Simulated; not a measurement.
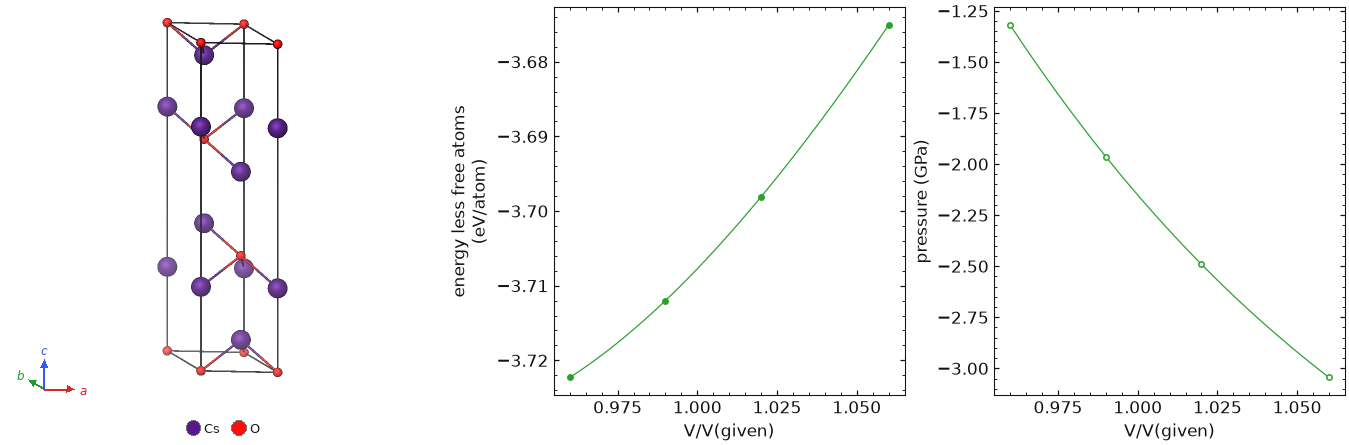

Plotted: energy less free atoms and pressure against V/V(given) for Cs₂O, space group R-3m (No. 166). The conventional cell is drawn beside the plot.

Starting cell:
```yaml
crystal:
  lattice:
    - [2.12800, 1.22860, 6.33000]
    - [-2.12800, 1.22860, 6.33000]
    - [0.00000, -2.45720, 6.33000]
  atoms:
    - { symbol: Cs, position: [0.25600, 0.25600, 0.25600] }
    - { symbol: Cs, position: [0.74400, 0.74400, 0.74400] }
    - { symbol: O, position: [0.00000, 0.00000, 0.00000] }
```

Computed with an electronic-structure code: periodic Kohn-Sham DFT of a crystal at fixed atoms, scaled to the stated factor times the given cell; pressure positive in compression, energy less spherical unpolarised free atoms. Level: LDA.

```
           setting              value
            method  all-electron LAPW
        relativity             scalar
            k mesh              8×8×8
       occupations        Fermi–Dirac
    smearing width            0.03 eV
basis error target       1 (meV/atom)
           nucleus           Gaussian
```

V(given) is 33.10 Å³/atom.

**Read off the course of the energy less free atoms.**

It rises from −3.7223 eV/atom at V/V(given) 0.96 to −3.6751 eV/atom at 1.06.

**How does the pressure vary with V/V(given)?**

It falls from −1.320 GPa at V/V(given) 0.96 to −3.045 GPa at 1.06.

Note: no spin-orbit coupling on heavy atoms; the volumes run don't bracket the minimum of the energy, so any equilibrium value is extrapolated; the atomic fractions, and in a volume scan the shape, are frozen while scaling, which makes layered, chain and framework solids too stiff.

Time and hardware: 4 timed runs behind this (inputs of 3 atoms) took 38 to 50 s of wall time each, on one thread of Arm Neoverse V2. Launch command: `dft run input.yaml --threads 1 --pin off --max-ram 4096MiB --backend cpu --events-out ev --progress --plain --runs-dir out`. The hosts were shared, so the times are rough. The program was a development build.
